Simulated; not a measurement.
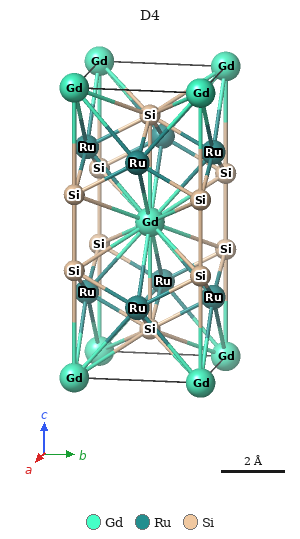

Solid GdSi$_{2}$Ru$_{2}$ (set up in I4/mmm), relaxed (cell and atoms) with several dispersion corrections. The picture shows the result with D4. A ball-and-stick model of the conventional cell (2 times the calculation's cell), seen slightly off an axis. Lengths and directions refer to the drawn axes.

Computed with an electronic-structure code: PBEsol, built-in PAW. Set-up: plane-wave cutoff 420 eV; k-point mesh 9 × 9 × 9; occupations fermi-dirac; smearing width 0.05 eV; collinear spin; cell and atoms relaxed; force threshold 0.01 eV/Å.

```csv
dispersion correction,volume (Å³/atom),a (Å),c (Å)
D4,16.163,4.125,9.499
none,16.417,4.144,9.561
D3(BJ)-ATM,?,?,?
D3(BJ),15.909,4.106,9.438
```

Question: Estimate the missing row from the others, and compare with the calculation.

Answer: With D3(BJ)-ATM the volume falls between D3(BJ) (15.909) and D4 (16.163). The calculation gives 16.011 Å³/atom (a = 4.113 Å, c = 9.463 Å). In order of volume: D3(BJ) < D3(BJ)-ATM < D4 < none; the spread is 3.2 %.

Time and hardware: 4 timed runs behind this (inputs of 5 atoms) took 3.5 to 5.6 min of wall time each, on one thread of Intel Xeon at 2.3 GHz. Of these: PBEsol+D4 cell relaxation, 3.5 min; PBEsol cell relaxation, 5.6 min. This isn't a like-for-like benchmark. The hosts were shared, so the times are rough. The program was a development build.
